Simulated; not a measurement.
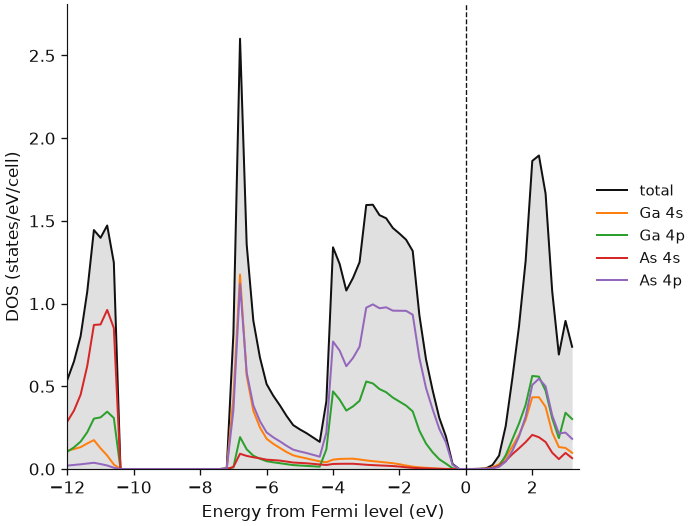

Describe the figure.

Density of states of GaAs, space group F-43m (No. 216), 2 atoms in the cell. Level of theory: DFT, PBE, PAW with the program's default frozen-core files, scalar-relativistic, no spin polarisation, 10×10×10 k mesh. Energies are counted from the Fermi level. The partial curves are projected on Löwdin-orthogonalised atomic shells.

There is a gap; over the k points computed it is 0.52 eV. By projected weight, the top eV of the valence band is As 4p (75 %) and Ga 4p (20 %). The upper group of valence states starts about 6.7 eV under the valence-band top (which lies at −0.3 eV on this axis), with a gap beneath it; it holds about 6 electrons a cell. The tallest peak in the window is at −6.8 eV; by projected weight it is Ga 4s (45 %) and As 4p (45 %).

Cost: the run behind this (2 atoms in its input) took 19 s on one thread (processor not recorded). The program was a development build.
